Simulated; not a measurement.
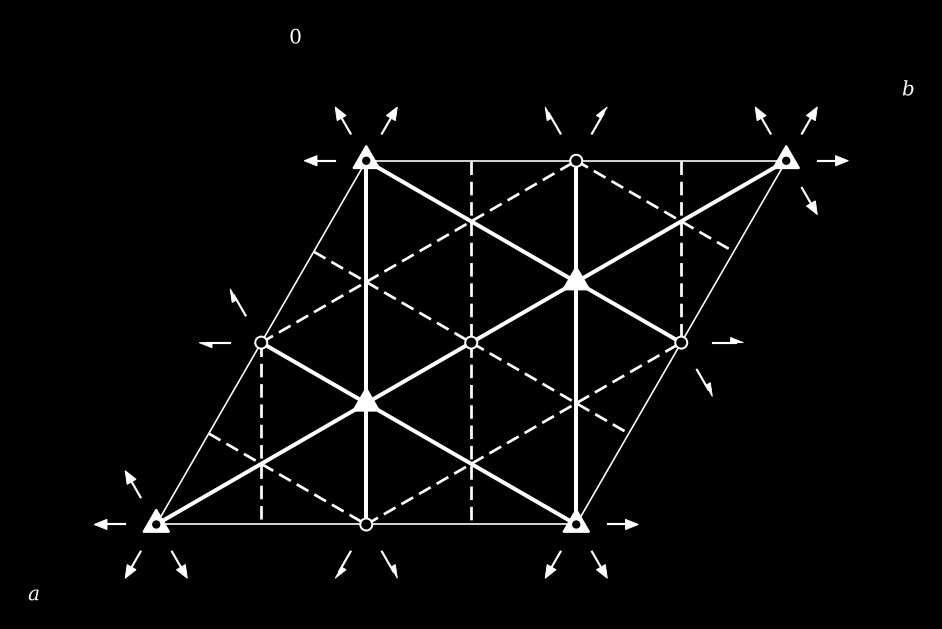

Symmetry elements of a space group, projected down c, computed from the operations of a computed or model structure of composition K2Hg7.

Symbols follow the International Tables: origin at the upper left, the third axis towards the viewer; heavy, dashed, dotted, dash-dotted and dash-dot-dot lines are mirror, in-plane glide, out-of-plane glide, diagonal (n; with arrows d) and double (e) glide planes seen edge on; arrows at the rim are 2 (full head) and 2₁ (half head) axes in the plane; the corner sign is a plane parallel to the page; fractions are heights. Handed screw axes carry their printed symbol instead of tails.

Q: Give the Hermann–Mauguin symbol and number.

A: No. 164, P-3m1; primitive trigonal (hexagonal lattice), point group -3m, 12 general positions a cell.

Q: List the elements shown.

A: −3 axes along c at (0, 0); 3 axes along c at (1/3, 2/3), (2/3, 1/3); inversion centres at (0, 0), (0, 1/2), (1/2, 0), (1/2, 1/2); mirror planes holding c and [1 2 0] or [2 1 0] or [−1 1 0]; in-plane glide planes holding c and [1 2 0] or [2 1 0] or [−1 1 0]; 2 axes along [1 1 0] at height 0; 2 axes along a at height 0; 2 axes along b at height 0; 2₁ axes along [1 1 0] at height 0; 2₁ axes along a at height 0; 2₁ axes along b at height 0. Heights repeat every half period; positions are (a, b) fractions, modulo 1.

The PBE cell relaxation behind this (9 atoms in its input) needed 6.3 min on one thread of Arm Neoverse V1, with a peak memory of 0.89 GiB. Command: `dft run input.yaml --threads 1 --pin off --max-ram 2560MiB --backend cpu --events-out ev --progress --plain --runs-dir out`. The host was shared with other jobs. The program was a development build.
